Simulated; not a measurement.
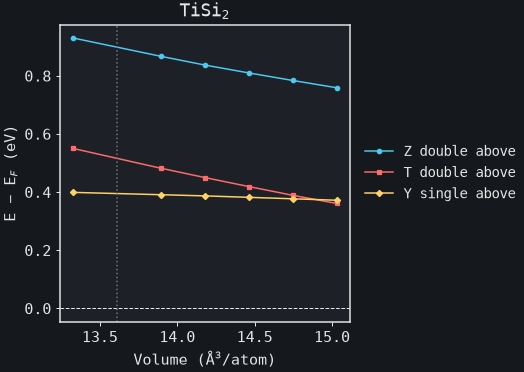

Levels at named k points against volume, from the Fermi level of each run. Each is named by its point, its degeneracy (spin aside) and its side of the Fermi level at the middle volume, where it is the nearest level on that side. One run is left out (dotted line).

System: TiSi$_{2}$, space group Cmcm (No. 63), 6 atoms in the primitive cell. The cell is scaled at fixed shape and fractional positions; at the middle volume, a = 6.99 Å, b = 6.99 Å, c = 3.57 Å, α = 90.00°, β = 90.00°, γ = 150.73°. LDA, built-in PAW, no spin polarisation, no spin-orbit coupling, 8×8×8 k mesh, 420 eV cutoff, Fermi-Dirac smearing of 0.05 eV.

| volume | Z double above (eV) | T double above (eV) | Y single above (eV) |
| --- | --- | --- | --- |
| 13.33 Å³/atom | 0.93 | 0.55 | 0.40 |
| 13.89 Å³/atom | 0.87 | 0.48 | 0.39 |
| 14.18 Å³/atom | 0.84 | 0.45 | 0.39 |
| 14.46 Å³/atom | 0.81 | 0.42 | 0.38 |
| 14.75 Å³/atom | 0.78 | 0.39 | 0.38 |
| 15.03 Å³/atom | 0.76 | 0.36 | 0.37 |

### Estimate the levels at 13.61 Å³/atom.

Fits against the logarithm of the volume give +0.90 eV for Z double above, +0.52 eV for T double above and +0.40 eV for Y single above. The run gives +0.90, +0.52 and +0.40 eV; the largest miss is under 0.01 eV.

The PAW data sets were made with another functional. The cell comes from a database of computed structures, and whether it is the stable form of this composition wasn't checked. The Fermi level is that of this mesh and smearing. The pressure runs from 4 to −12 GPa along the series.

Wall time of the runs with 6 atoms in the input: LDA single point (6 runs), 7.8 to 12 s each on one thread of Intel Xeon at 2.3 GHz; LDA band structure, 34 s on 2 threads of Intel Xeon at 2.5 GHz (Skylake/Cascade Lake). Launch command of the longest: `dft run input.yaml --threads 2 --pin off --max-ram 5632MiB --backend cpu --events-out ev --progress --plain --runs-dir out`. Each time covers all that its run computed. The hosts were shared with other jobs. The program was a development build.
